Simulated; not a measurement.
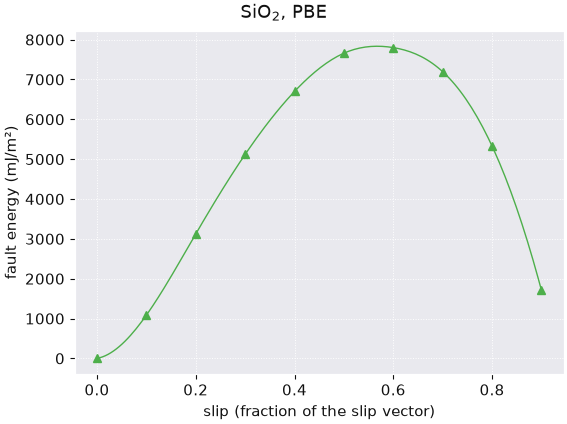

The figure shows the fault energy against slip for SiO₂, space group P3_121 (No. 152).

Starting cell:
```yaml
crystal:
  lattice:
    - [0.00000, 5.01810, 0.00000]
    - [-4.34600, 2.50905, -0.00010]
    - [0.00024, 0.00000, 11.01469]
  atoms:
    - { symbol: Si, position: [0.00012, 0.52375, 0.74998] }
    - { symbol: Si, position: [0.00012, 0.52375, 0.24998] }
    - { symbol: Si, position: [0.47632, 0.00000, 0.91665] }
    - { symbol: Si, position: [0.47632, 0.00000, 0.41665] }
    - { symbol: Si, position: [0.52388, 0.47625, 0.08332] }
    - { symbol: Si, position: [0.52388, 0.47625, 0.58332] }
    - { symbol: O, position: [0.58566, 0.15817, 0.01956] }
    - { symbol: O, position: [0.58566, 0.15817, 0.51956] }
    - { symbol: O, position: [0.41448, 0.74375, 0.98041] }
    - { symbol: O, position: [0.41448, 0.74375, 0.48041] }
    - { symbol: O, position: [0.15823, 0.25625, 0.85289] }
    - { symbol: O, position: [0.15823, 0.25625, 0.35289] }
    - { symbol: O, position: [0.25643, 0.58558, 0.68626] }
    - { symbol: O, position: [0.25643, 0.58558, 0.18626] }
    - { symbol: O, position: [0.74383, 0.84183, 0.81374] }
    - { symbol: O, position: [0.74383, 0.84183, 0.31374] }
    - { symbol: O, position: [0.84201, 0.41442, 0.14704] }
    - { symbol: O, position: [0.84201, 0.41442, 0.64704] }
```

Calculation: rigid slide of a crystal across a plane by tilting cell vector c, one fault a cell, unrelaxed, by plane-wave density functional theory with PAW datasets, free energies less that of the undisturbed cell; scalar-relativistic. Level: PBE, no spin polarisation.

wave cutoff 420 eV; k mesh 5×5×2; occupations Gaussian; smearing width 0.05 eV; k shift (0, 0, 0) (mesh steps); start relaxed; height of the cut 0 (fraction of cell vector c); slip vector (1, -1) (multiples of cell vectors a and b).

From this curve and the settings, what does the calculation give for the shear traction and gap on the k mesh at the same points?

The shear traction goes from 0 GPa at slip 0.0 to −67 GPa at 0.9, not monotonically, with a high of 42 GPa at 0.2. The gap on the k mesh is zero at slip 0.5 and open elsewhere, at most 5.692 eV at 0.0.

```tsv
slip (fraction of the slip vector)	shear traction (GPa)	gap on the k mesh (eV)
0.0	0	5.692
0.1	36	4.734
0.2	42	2.761
0.3	36	0.907
0.4	26	0.033
0.5	11	0.000
0.6	-6	0.339
0.7	-19	0.896
0.8	-60	2.771
0.9	-67	5.088
```

Note: gap closes along the scan on a mesh chosen for the insulator; odd k mesh can miss points on the zone edge.

Cost: 10 of the runs behind this (PBE single point; inputs of 18 atoms) took 7.3 to 13 s of wall time each (median 9.6 s), on 2 threads of Intel Xeon 6975P-C (Granite Rapids). Launch command: `dft run input.yaml --threads 2 --pin off --max-ram 5120MiB --backend cpu --events-out ev --progress --plain --runs-dir out`. The hosts were shared with other jobs. The program was a development build.
